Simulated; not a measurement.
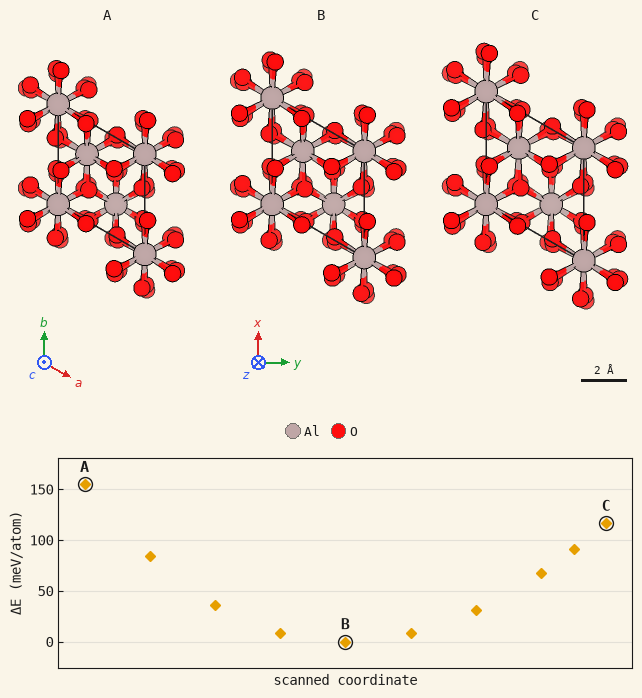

Frames of a one-coordinate scan of solid Al2O3 (R-3). x, y and z are the Cartesian axes of the input. A ball-and-stick model of the conventional cell (3 times the calculation's cell), repeated 1 × 1 × 1 with one cell outlined, seen along the c axis. Lengths and directions refer to the drawn axes.

The calculation used an electronic-structure code, DFT r2SCAN, scalar-relativistic, plane waves, PAW. (plane-wave cutoff 500 eV; k-point mesh 6 × 6 × 6; occupations gaussian; smearing width 0.05 eV; no spin polarisation). Energies (free energies at the smearing named) are counted from the relaxed crystal.

Which coordinate changes from frame to frame?

Answer. The cell is strained equally along x and y, with the atoms kept at their fractional coordinates. In the frames the strain is −0.06 (A), 0.00 (B), 0.06 (C). The lowest computed point lies at the strain 0.00 (0.0 meV/atom). The end points stand at 154.7 meV/atom (−0.06) and 116.5 meV/atom (0.06). The curvature at zero strain, (1/V) d²E/dε², is about 1300 GPa; it is C₁₁ + C₂₂ + 2C₁₂ with clamped ions. The distortion keeps the space group R-3. At the strain −0.06 the cell of the drawing goes a 4.802 → 4.514 Å, b 4.802 → 4.514 Å.

Timing: 10 of the runs behind this (r2SCAN single point; inputs of 10 atoms) needed 9.8 to 14 s of wall time each (median 11 s), on 2 threads of Arm Neoverse V1 or Arm Neoverse V2. Launch command: `dft run input.yaml --threads 2 --pin off --max-ram 5120MiB --backend cpu --events-out ev --progress --plain --runs-dir out`. The hosts were shared, so the times are rough. The program was a development build.
